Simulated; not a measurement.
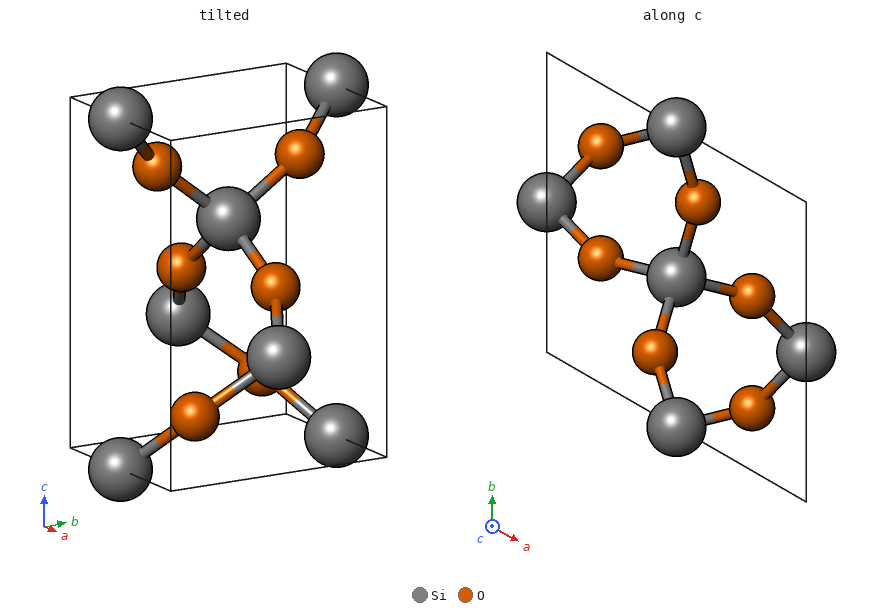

The image is a ball-and-stick drawing of a crystal, viewed slightly off an axis and along the c axis. The frame is the simulation cell; atoms at its boundary are shown with their periodic copies.

Here is the input:
```yaml
crystal:
  lattice:
    - [5.0605222284, 0.0, 0.0]
    - [-2.5302611142, 4.3825408062, 0.0]
    - [0.0, 0.0, 5.54135331]
  atoms:
    - { symbol: Si, position: [0.0, 0.5, 0.33333333] }
    - { symbol: Si, position: [0.5, 0.5, 0.66666667] }
    - { symbol: Si, position: [0.5, 0.0, 0.0] }
    - { symbol: O, position: [0.58278926, 0.79139463, 0.83333333] }
    - { symbol: O, position: [0.79139463, 0.58278926, 0.5] }
    - { symbol: O, position: [0.79139463, 0.20860537, 0.16666667] }
    - { symbol: O, position: [0.41721074, 0.20860537, 0.83333333] }
    - { symbol: O, position: [0.20860537, 0.41721074, 0.5] }
    - { symbol: O, position: [0.20860537, 0.79139463, 0.16666667] }
basis:
  ecutwfc: 420
kpoints:
  mp_grid: { grid: [6, 6, 4] }
hamiltonian:
  xc: lda
scf:
  occupations: { method: gaussian, width: 0.02 }
output:
  forces: true
  stress: true
  eigenvalues: true
  populations: true
```
Run as:
```sh
dft run input.yaml --threads 2 --pin off --max-ram 5120MiB --backend cpu --events-out ev --progress --plain --runs-dir out
```

All computed values are from the program, DFT LDA, scalar-relativistic, plane waves, PAW. Settings: a plane-wave cutoff of 420 eV, a 6×6×4 sampling of the Brillouin zone, Gaussian smearing of 0.02 eV, no spin polarisation.

Q: Does it come out as a metal, or with a gap?

A: An insulator at this level, with a gap of 5.45 eV on the k-mesh (the true edges may lie between mesh points, so the gap can be somewhat smaller).

Q: How far is the cell from zero pressure?

A: The computed pressure is -1.7 GPa (stretched: it would shrink).

The cell started as a structure listed in the Materials Project. Earlier steps of the study, as a rule a relaxation of our own, may have changed the cell and positions, so they can lie some per cent off the listed ones. The program was used for an electronic-structure calculation on it.

Time and hardware: the LDA single point behind this (9 atoms in its input) needed 8.5 s (wall time) on 2 threads of Intel Xeon at 2.5 GHz (Skylake/Cascade Lake), with a peak memory of 0.38 GiB. The host was shared, and the program was a development build.
